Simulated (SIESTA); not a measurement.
# Energy of Sb along an even scaling of the cell

System: Sb (1 atom in the cell).
Method: Kohn-Sham DFT of a periodic cell, LDA, PseudoDojo 0.4 standard, converted to PSML, no spin polarisation (SIESTA 5.4.2).

The 7 runs differ only in the geometry, by an even scaling of the cell at fixed fractional positions. The structure derives from a Materials Project entry.

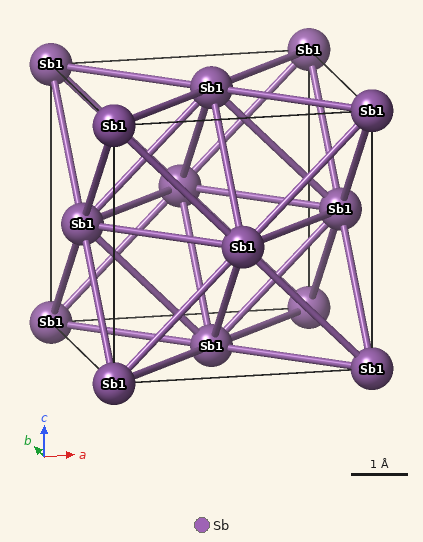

Figure 1. The structure of run 4 (ball-and-stick view of the cell 4 times as large as that of the calculation, set on its symmetry axes, seen slightly off an axis; atoms are numbered from 1 in the order of the input). An atom can appear more than once, as a periodic image.

**Input of run 4**
```
SystemName                      Sb
SystemLabel                     Sb
NumberOfSpecies                 1
NumberOfAtoms                   1
%block ChemicalSpeciesLabel
  1  51 Sb
%endblock ChemicalSpeciesLabel

LatticeConstant                 1.0 Ang
%block LatticeVectors
     0.0000000000     2.3712425216     2.3712425216
     2.3712425216     0.0000000000     2.3712425216
     2.3712425216     2.3712425216     0.0000000000
%endblock LatticeVectors
AtomicCoordinatesFormat         Fractional
%block AtomicCoordinatesAndAtomicSpecies
     0.0000000000     0.0000000000     0.0000000000  1  Sb
%endblock AtomicCoordinatesAndAtomicSpecies

%block kgrid.MonkhorstPack
   10   0   0  0.0
    0  10   0  0.0
    0   0  10  0.0
%endblock kgrid.MonkhorstPack
XC.Functional                   LDA
XC.Authors                      PW92
PAO.BasisSize                   DZP
PAO.EnergyShift                 0.003 Ry
Mesh.Cutoff                     500 Ry
OccupationFunction              FD
ElectronicTemperature           0.05 eV
MaxSCFIterations                120
SCF.MustConverge                false
SCF.Mixer.Method                Pulay
SCF.Mixer.Weight                0.25
SCF.Mixer.History               8
SCF.DM.Tolerance                5.0e-05
SCF.H.Tolerance                 1.0e-03 eV
WriteForces                     true
Charge.Mulliken                 end
%block PAO.Basis
  Sb 4
  n=5 0 2
    5.972 0.000
  n=5 1 2
    7.827 0.000
  n=4 2 2
    3.490 0.000
  n=5 2 1
    7.827
%endblock PAO.Basis
```

Command:
```bash
siesta Sb.fdf > Sb.out 2>&1
```

Run 3 differs from it as follows:
```diff
-     0.0000000000     2.3712425216     2.3712425216
-     2.3712425216     0.0000000000     2.3712425216
-     2.3712425216     2.3712425216     0.0000000000
+     0.0000000000     2.3553276627     2.3553276627
+     2.3553276627     0.0000000000     2.3553276627
+     2.3553276627     2.3553276627     0.0000000000
```

**Results, with one run withheld**

```tsv
run	volume per atom (Å³)	free energy per atom, from the lowest run given (meV)	pressure (GPa)
1	25.066	17.80	4.24
2	25.599	6.66	2.51
3	26.133	?	?
4	26.666	0.00	−0.43
5	27.199	3.69	−1.78
6	27.733	11.71	−3.00
7	28.266	23.60	−4.12
```

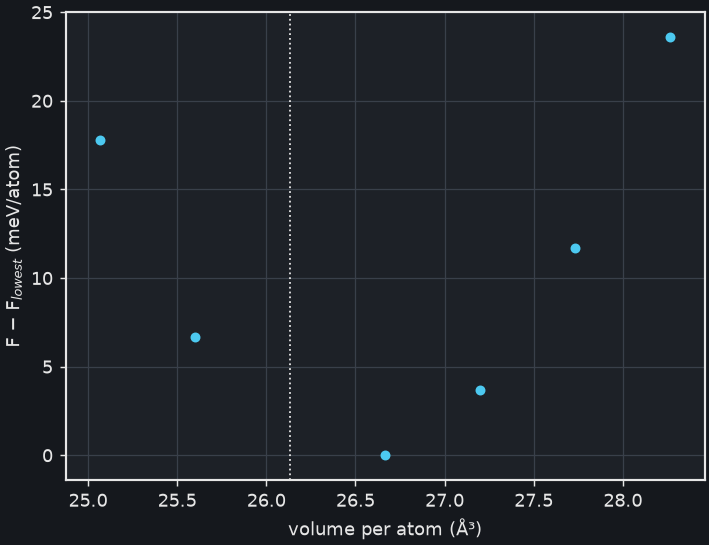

Figure 2. Free energy per atom of the runs given; the dotted line marks run 3.

Estimate the energy of run 3 from the others.

A cubic polynomial in V^(−2/3) (the Birch–Murnaghan form), fitted to the 6 runs given, misses them by at most 0.02 meV per atom. With x = V^(−2/3) − 0.11190 Å⁻², it reads F = 0.14496 − 1282.3 x + 1.0404e+06 x² − 5.6492e+06 x³ (meV per atom). At run 3 it gives 0.85 meV per atom, and the run itself gives 0.86. The slope of the fit gives a pressure −dF/dV of 0.98 GPa there, and the run prints 0.99 GPa. The fit has its minimum at 26.495 Å³ per atom, where V d²F/dV² gives 70.1 GPa: the bulk modulus at this level, since symmetry fixes the shape and the positions.

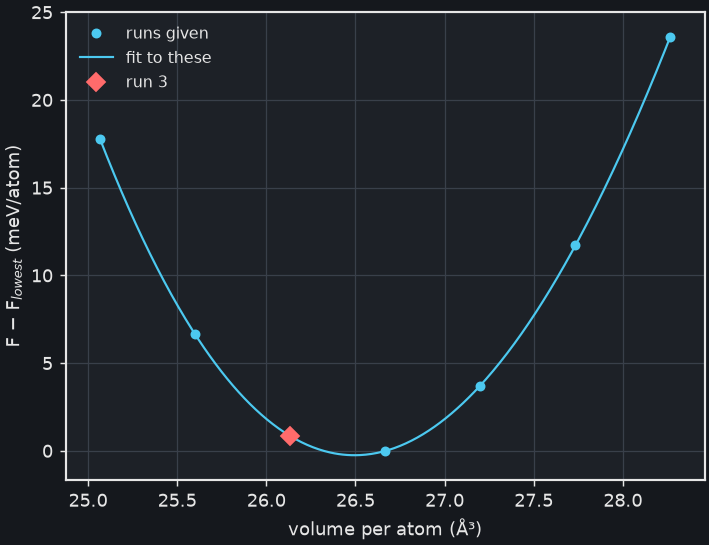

Figure 3. The fit and the withheld run.

**Some lines of the output (run 3)**
```
[...]
outcell: Cell volume (Ang**3)        :     26.1327
stepf: Fermi-Dirac step function
siesta: Etot    =     -2468.468510
siesta: FreeEng =     -2468.475277
        iscf     Eharris(eV)        E_KS(eV)     FreeEng(eV)     dDmax    Ef(eV) dHmax(eV)
siesta: E_KS(eV) =            -2468.4904
siesta: E_KS - E_eggbox =     -2468.4904
siesta: Etot    =     -2468.490355
siesta: FreeEng =     -2468.496952
siesta:         Fermi =      -4.173695
siesta: Cell volume =         26.132683 Ang**3
    Orbital volume contribution        =           1.115642 eV
```

Notes: Points of doubt noted for this run: mulliken charges mean little with such far-reaching orbitals. With a small basis of atomic orbitals these values can differ much from converged plane-wave results.

Run times: 7 timed runs behind this (LDA single point) took 14 to 16 s of wall time each (median 14 s), on one thread of Arm Neoverse V1. The hosts were shared with other jobs, which can slow a run.
